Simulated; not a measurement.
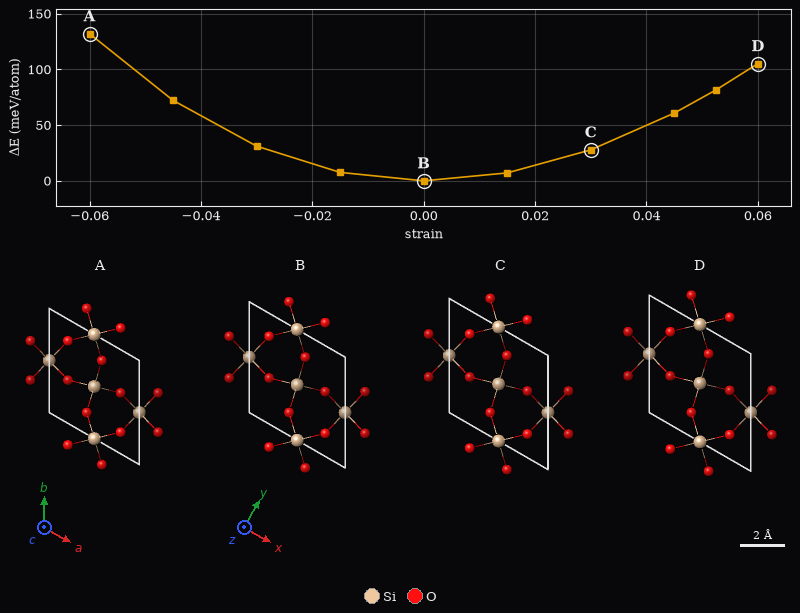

Energy scan for crystalline SiO₂ (P6_422), in which the cell is strained equally along x and y, with the atoms kept at their fractional coordinates. x, y and z are the Cartesian axes of the input. The lettered frames are marked on the plot. A ball-and-stick model of the cell of the calculation, seen along the c axis.

Theory: DFT PBEsol, scalar-relativistic, plane waves, PAW. Set-up: plane-wave cutoff 420 eV; k-point mesh 6 × 6 × 4; occupations gaussian; smearing width 0.05 eV; no spin polarisation. Energies (free energies at the smearing named) are counted from the relaxed crystal.

Q: What does the scan show?

A: The lowest computed point lies at the strain 0.00 (0.0 meV/atom). At the ends of the scan the energy is 132.0 meV/atom (−0.06) and 105.2 meV/atom (0.06). The curvature at zero strain, (1/V) d²E/dε², is about 760 GPa; it is C₁₁ + C₂₂ + 2C₁₂ with clamped ions. The distortion keeps the space group P6_422. At the strain −0.06 the cell of the drawing goes a 5.080 → 4.775 Å, b 5.080 → 4.775 Å.

Run times: 10 of the runs behind this (PBEsol single point; inputs of 9 atoms) took 2.6 to 3.8 s of wall time each (median 2.9 s), on 2 threads of Intel Xeon at 2.6 GHz (Ice Lake). The hosts were shared, so the times are rough. The program was a development build.
